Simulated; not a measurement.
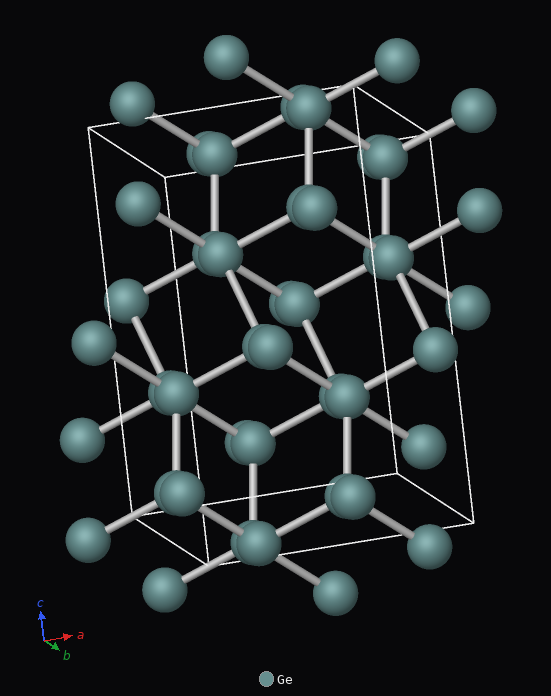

Ball-and-stick representation of a periodic structure, projected from a general direction. One conventional unit cell is framed, with atoms on its boundary repeated. Bonded atoms from the next cells complete the picture.

Ge, space group C2/m (No. 12), a = 6.95 Å, b = 4.01 Å, c = 9.90 Å, α = 90.00°, β = 96.72°, γ = 90.00°.

Electronic-structure method: unnamed code, DFT r2SCAN, scalar-relativistic, plane waves, PAW. Parameters: wavefunction cutoff 500 eV, k-points about 0.18 Å⁻¹ apart, Gaussian smearing of 0.03 eV, no spin polarisation.

Is the electronic structure metallic or gapped?

Answer. No gap: in this calculation bands cross the Fermi level.

Would the cell expand or shrink if it could?

Answer. The computed pressure is 0.1 GPa, close to zero. The stress isn't hydrostatic: its largest component is 5.4 GPa in size.

It goes back to a measured structure from the Crystallography Open Database. The cell was then strained or its atoms displaced on purpose. It went into a calculation with the program.

At this level of theory the run's own cell isn't at rest (forces up to 1.2 eV/Å), so its distances can differ from those at equilibrium, the more so the softer the solid.

A run of the r2SCAN single point behind this (6 atoms in its input) took 87 s on 2 threads of Arm Neoverse V1, with a peak memory of 1.1 GiB. Launch command: `dft run input.yaml --threads 2 --pin off --max-ram 5120MiB --backend cpu --events-out ev --progress --plain --runs-dir out`. The host was shared, and the program was a development build.
